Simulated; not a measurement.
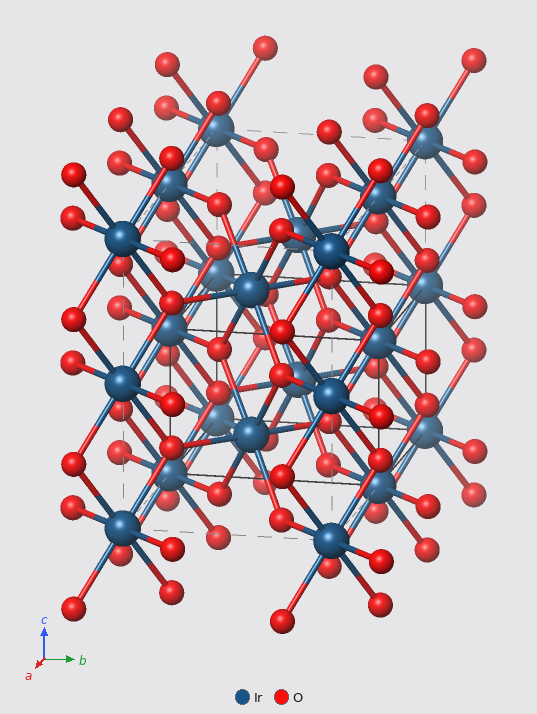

We look at a ball-and-stick model of the crystal slightly off an axis. A 2×1×2 array of cells is drawn; the unit cell has the solid edges. Some atoms of the next cells are drawn as well. Cell: a = 4.530 Å, b = 4.530 Å, c = 3.179 Å, α = 90.00°, β = 90.00°, γ = 90.00°.

The material is IrO2. Strictly the space group is Pm (No. 6, within 0.01 Å). It is a distorted form of a primitive tetragonal structure, space group P4_2/mnm (No. 136) within 0.25 Å: rutile. The cell comprises 2 formula units: 2 Ir, 4 O. Ir bonds to six O in a distorted octahedral arrangement at about 2.0 Å. The coordination shell of O holds three Ir at about 2.0 Å. The bonds build a three-dimensional framework.

Starting structure: a structure as deposited in the Crystallography Open Database. The cell was then strained or its atoms displaced on purpose. The program was used for an electronic-structure calculation on it.

At this level of theory the run's own cell isn't at rest (force components up to 0.7 eV/Å), so its distances can differ from those at equilibrium, the more so the softer the solid.

Run time: the PBE single point behind this (6 atoms in its input) needed 12 s of wall time on 4 threads of Arm Neoverse V2, with a peak memory of 0.63 GiB. Command: `dft run input.yaml --threads 4 --pin off --max-ram 7168MiB --backend cpu --events-out ev --progress --plain --runs-dir out`. The host was shared with other jobs. The program was a development build.
